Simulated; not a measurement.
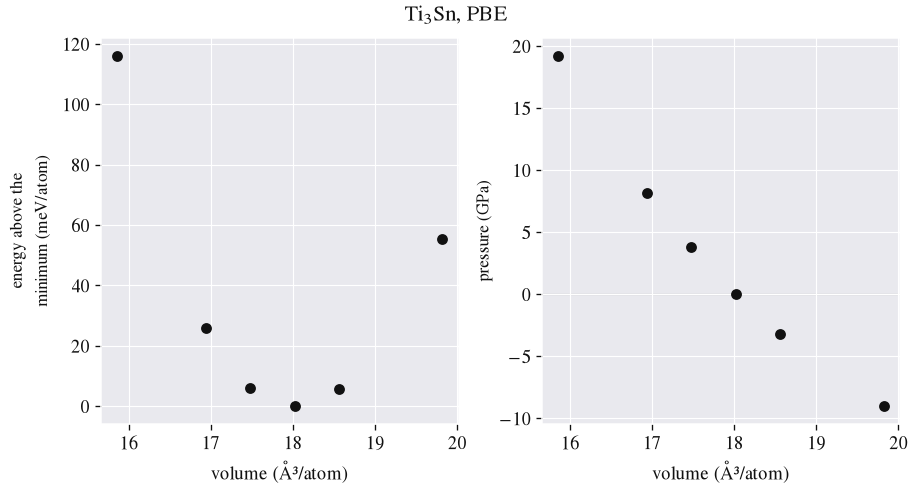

The plot gives the computed energy above the minimum and pressure against volume for Ti₃Sn, space group Cmcm (No. 63).

Cell as given: a = 5.996 Å, b = 5.996 Å, c = 4.750 Å, α = 90.00°, β = 90.00°, γ = 122.42°; 8 atoms.

How it was computed, with an electronic-structure code: third-order Birch-Murnaghan fit to density functional energies at scaled volumes of the given relaxed cell, shape and atoms relaxed at each volume (as far as symmetry leaves them free); energies count from the fitted minimum; plane waves with PAW datasets, Γ-centred k mesh. Level: PBE, no spin polarisation.

- wave cutoff: 420 eV
- k mesh: 8×8×8
- occupations: Gaussian
- smearing width: 0.1 eV

The points at volume 16.400 Å³/atom and 19.103 Å³/atom are left out of the plot. What values does the calculation give there?

```
volume (Å³/atom)  energy above the minimum (meV/atom)  pressure (GPa)
          16.400                                 61.6           13.26
          19.103                                 21.4           -5.97
```

Wall times with 8 atoms in the input, where recorded: PBE cell relaxation, 88 s on 2 threads of Intel Xeon 6975P-C (Granite Rapids); PBE fixed-volume relaxation (7 runs), 94 s to 2.1 min each on 2 threads of Arm Neoverse V2. Each time covers all that its run computed. The hosts were shared, and the program was a development build.
